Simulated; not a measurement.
System: Hf8Si3Sn.

Input

```
crystal:
  lattice:
    - [0.0, 0.0, 5.2733107426]
    - [6.6407613545, 0.0, 0.0]
    - [0.0, 6.6407613545, 0.0]
  atoms:
    - { symbol: Hf, position: [0.5, 0.1547834394, 0.3452165606] }
    - { symbol: Hf, position: [0.0, 0.6547834394, 0.8452165606] }
    - { symbol: Hf, position: [0.5, 0.3452165606, 0.8452165606] }
    - { symbol: Hf, position: [0.0, 0.8452165606, 0.3452165606] }
    - { symbol: Hf, position: [0.0, 0.3452165606, 0.1547834394] }
    - { symbol: Hf, position: [0.5, 0.8452165606, 0.6547834394] }
    - { symbol: Hf, position: [0.0, 0.1547834394, 0.6547834394] }
    - { symbol: Hf, position: [0.5, 0.6547834394, 0.1547834394] }
    - { symbol: Si, position: [0.75, 0.0, 0.0] }
    - { symbol: Si, position: [0.25, 0.5, 0.5] }
    - { symbol: Sn, position: [0.25, 0.0, 0.0] }
    - { symbol: Si, position: [0.75, 0.5, 0.5] }
basis:
  ecutwfc: 500
kpoints:
  mp_grid: { grid: [8, 6, 6] }
hamiltonian:
  xc: r2scan
scf:
  occupations: { method: gaussian, width: 0.1 }
output:
  forces: true
  stress: true
  eigenvalues: true
  write_density: true
  write_potential: true
  elf: true
  volumetric_format: npy
relax:
  adjacent_minimum: "off"
  f_tol: 0.015
  max_steps: 60
  cell: { stress_tol: 0.15 }
```

Launched as:

```sh
dft run input.yaml --threads 2 --pin off --max-ram 5120MiB --backend cpu --events-out ev --progress --plain --runs-dir out
```

Below, planes, directions and counts refer to the conventional cell (a = 6.64 Å, b = 6.64 Å, c = 5.29 Å, α = 90.00°, β = 90.00°, γ = 90.00°).

The fields are those of the run's last geometry, not of the input's.

Space group P422; a cell that goes back to a database of computed crystals (as listed there, or changed since), not necessarily the ambient phase.

The calculation used DFT r2SCAN, scalar-relativistic, plane waves, PAW.

Predict the valence pseudo-density and electron localisation function between the atoms.

Si–Sn (2.64 Å): the density is about 0.36 e/Å³ at the midpoint; the ELF peaks at about 0.65 in the valence shell of Si, 1.0 Å from its nucleus, and is about 0.50 at the midpoint.

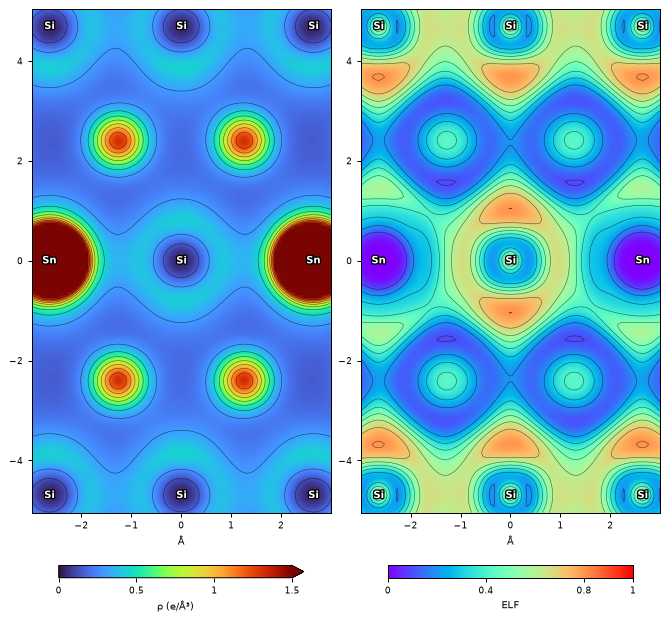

Computed valence pseudo-density and electron localisation function on the (110) plane of the conventional cell, in this order. Atoms just off the plane (Hf, 0.9 Å away) can leave unmarked features too.

Core electrons are frozen (PAW), and the valence fields are smoothed inside the atomic spheres.

Cost: the r2SCAN cell relaxation behind this (12 atoms in its input) needed 12 min of wall time on 2 threads of virtual AMD Turin (Zen 5), with a peak memory of 2.2 GiB. The host was shared, and the program was a development build.
